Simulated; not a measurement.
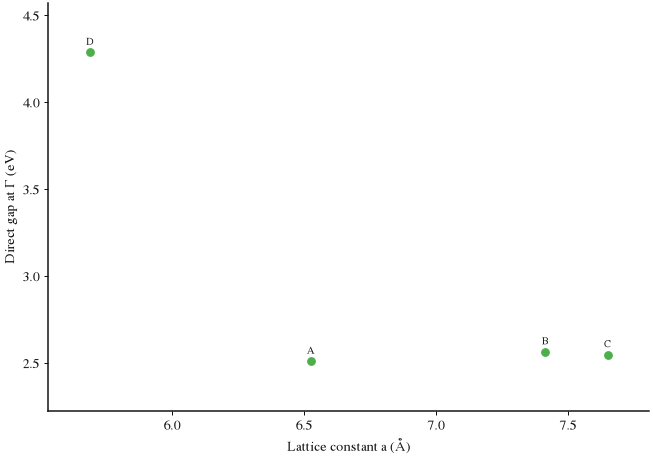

Direct gap at Γ, for four antifluorite-type crystals against the lattice constant, each in its database cell. All by LAPW with PBE, without spin-orbit coupling, no moments; potentials: all-electron LAPW.

Which letter is which compound? They are Li$_{2}$S, Na$_{2}$S, Rb$_{2}$S and K$_{2}$S.

Answer. A is Na$_{2}$S; B is K$_{2}$S; C is Rb$_{2}$S; D is Li$_{2}$S.

How does the value at Γ change from Li to Rb?

Answer. Li$_{2}$S 4.29, Na$_{2}$S 2.51, K$_{2}$S 2.56 and Rb$_{2}$S 2.55 eV: it falls by 1.74 eV overall, and Na$_{2}$S and K$_{2}$S and K$_{2}$S and Rb$_{2}$S lie too close to rank.

| compound | a (Å) | k mesh | Γ (eV) | smallest gap found (eV) |
| --- | --- | --- | --- | --- |
| Li$_{2}$S | 5.689 | 8×8×8 | 4.29 | 3.39 |
| Na$_{2}$S | 6.526 | 8×8×8 | 2.51 | 2.51 |
| K$_{2}$S | 7.414 | 6×6×6 | 2.56 | 2.37 |
| Rb$_{2}$S | 7.650 | 6×6×6 | 2.55 | 2.11 |

LDA, GGA and most meta-GGA functionals understate gaps. K$_{2}$S: the cell is a database's computed one. The cells aren't all at rest for this functional, so they lie at different pressures. In Li$_{2}$S, K$_{2}$S and Rb$_{2}$S the smallest gap is indirect or lies off these points.

Cost: 4 timed runs behind this (inputs of 3 atoms) took 1.7 to 13 s of wall time each, on 1 to 2 threads of Arm Neoverse V1 or Arm Neoverse V2 (where recorded). Some hosts were shared with other jobs. The program was a development build.
